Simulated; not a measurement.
This input was run:

```yaml
crystal:
  lattice:
    - [0.0, 3.251, 3.251]
    - [3.251, 0.0, 3.251]
    - [3.251, 3.251, 0.0]
  atoms:
    - { symbol: Au, position: [0.0, 0.0, 0.0] }
    - { symbol: In, position: [0.75, 0.75, 0.75] }
    - { symbol: In, position: [0.25, 0.25, 0.25] }
hamiltonian:
  xc: r2scan
  pseudopotentials: { kind: paw }
kpoints:
  mp_grid: { grid: [7, 7, 7] }
  band_path:
    path:
      - [[0.0, 0.0, 0.0], [0.5, 0.0, 0.5], [0.5, 0.25, 0.75], [0.375, 0.375, 0.75], [0.0, 0.0, 0.0], [0.5, 0.5, 0.5], [0.625, 0.25, 0.625], [0.5, 0.25, 0.75], [0.5, 0.5, 0.5], [0.375, 0.375, 0.75]]
      - [[0.625, 0.25, 0.625], [0.5, 0.0, 0.5]]
    npoints: 14
scf:
  occupations: { method: fermi_dirac, width: 0.05 }
  n_extra_bands: 7
output:
  forces: true
  stress: true
  eigenvalues: true
  fatbands: false
```

System: fluorite-type AuIn2, space group Fm-3m (No. 225), 3 atoms in the primitive cell.

r2SCAN, built-in PAW, no spin polarisation, no spin-orbit coupling, 7×7×7 k mesh, 500 eV cutoff, Fermi-Dirac smearing of 0.05 eV.

What will the band structure look like? The path is Γ–X–W–K–Γ–L–U–W–L–K|U–X.

A metal: 4 bands cross the Fermi level along this path. Bands cross the Fermi level on Γ–X, X–W, K–Γ, Γ–L, L–U, W–L, L–K and U–X, and not on W–K and U–W. At L the nearest levels lie 5.03 eV below and 0.78 eV above the Fermi level.

Spin-orbit coupling is left out, which matters for Au and In. The PAW data sets were made with another functional.

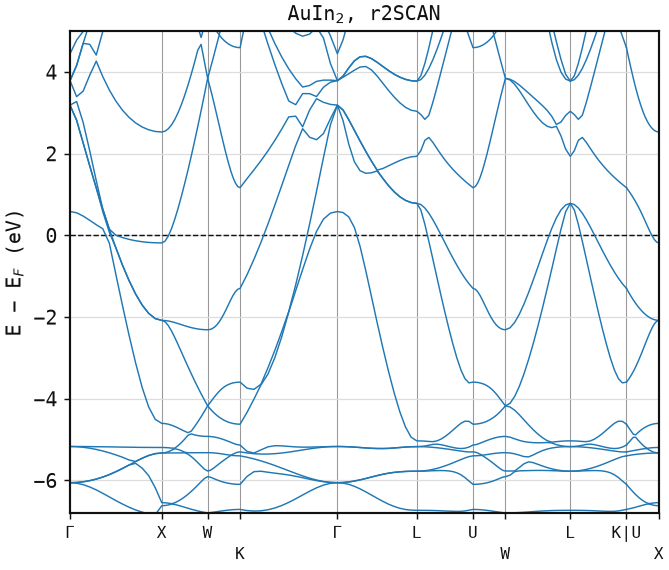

Band structure. Energies are counted from the Fermi level.

Run time: a run of the r2SCAN band structure behind this (3 atoms in its input) took 8.1 s (wall time) on 2 threads of Arm Neoverse V2, with a peak memory of 0.56 GiB. Launch command: `dft run input.yaml --threads 2 --pin off --max-ram 5632MiB --backend cpu --events-out ev --progress --plain --runs-dir out`. The host was shared, so the time is rough. The program was a development build.
